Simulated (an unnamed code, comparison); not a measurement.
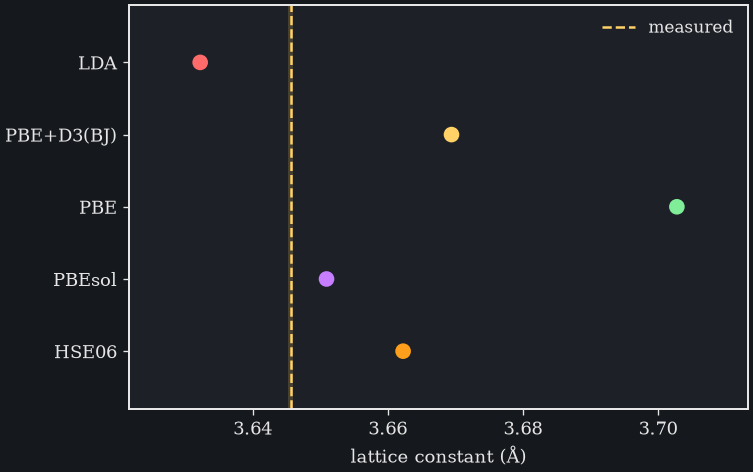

The plot gives the computed lattice constant a (P-3m1, standard setting, hexagonal axes) by several levels of theory beside the measured value for SnS₂ (trigonal layered), space group P-3m1 (No. 164).

How it was computed, with the unnamed code: density functional and related methods for the ideal system with static nuclei, beside a published experiment.

- measurement pressure: 0.0001 GPa

The measurement: single-crystal XRD; single crystal, literature data.

Settings: LDA: 420 eV, k mesh 9×9×6, own relaxed cell; PBE+D3(BJ): 420 eV, k mesh 9×9×6, own relaxed cell; PBE: 420 eV, k mesh 9×9×6, own relaxed cell; PBEsol: 420 eV, k mesh 12×12×6, own relaxed cell; HSE06: 420 eV, k mesh 6×6×4, own relaxed cell.

Q: What is the measured value?

A: The measured value is 3.6456 ± 0.0004 Å.

Q: Which level comes nearest, and how far is each from the measurement?

A: Nearest: PBEsol. From nearest to farthest: PBEsol 3.651 (+0.1 %); LDA 3.632 (−0.4 %); HSE06 3.662 (+0.5 %); PBE+D3(BJ) 3.669 (+0.7 %); PBE 3.703 (+1.6 %) (values in Å).

Caveats: measured value quoted from an earlier experiment; about the measurement and the calculation: same in-plane lattice constant of the same 2T phase; measured at ambient conditions, computed for static nuclei; runs made as convergence tests (coarser mesh, lower cutoff, thinner slab) are left out here.

Notes kept with the whole set of runs made for this paper; some concern runs or levels that aren't shown here:
- Warning in the output of PBE+D3(BJ), cutoff lowered to 240 eV probe on 6×6×4, PBE+D3(BJ), cutoff lowered to 240 eV relax on 9×9×6, PBE+D3(BJ), cutoff lowered to 240 eV tight on 9×9×6: Warning: basis.ecutwfc = 240 eV is below the records' recommended 420 eV, and the density's cutoff is lower with it unless basis.ecutrho_ratio is high enough to keep the records' density cutoff: compare with a run at a higher cutoff
- The levels marked 'coarse k mesh' or 'cutoff lowered' are unconverged on purpose, to show what the saving costs.
- The runs used are flagged as follows: the cutoff lies below the one recommended for the datasets (PBE+D3(BJ), cutoff lowered to 240 eV probe on 6×6×4, PBE+D3(BJ), cutoff lowered to 240 eV relax on 9×9×6, PBE+D3(BJ), cutoff lowered to 240 eV tight on 9×9×6).
- A check of the database entry that serves as start cell says: differs from other determinations; not checked by hand. It is no reference to that extent; relaxed levels don't depend on it.
- No r2SCAN level is shown for this crystal: those runs are withheld from this collection, and values built on them are left out with them.

The computed values:

| source | lattice constant (Å) |
| --- | --- |
| LDA | 3.632 |
| PBE+D3(BJ) | 3.669 |
| PBE | 3.703 |
| PBEsol | 3.651 |
| HSE06 | 3.662 |
| measured | 3.646 |

Timing: 17 of the runs behind this (unnamed code; inputs of 3 atoms) took 1.3 s to 3.6 min of wall time each (median 19 s), on 1 to 4 threads of various Arm Neoverse and Intel Xeon processors. Of these: PBE+D3(BJ) single point (2 runs), 1.3 to 1.9 s each on one thread; PBEsol single point, 1.7 s on one thread; LDA cell relaxation (2 runs), 10 to 19 s each on 2 threads; PBE+D3(BJ) cell relaxation (5 runs), 8 to 56 s each on one thread; PBE cell relaxation, 31 s on 2 threads; HSE06 cell relaxation (2 runs), 37 s to 3.6 min each on 4 threads. Launch command of the longest: `dft run input.yaml --threads 4 --pin off --max-ram 10240MiB --backend cpu --events-out ev --progress --plain --runs-dir out`. This isn't a like-for-like benchmark. The hosts were shared with other jobs. The unnamed code was a development build.
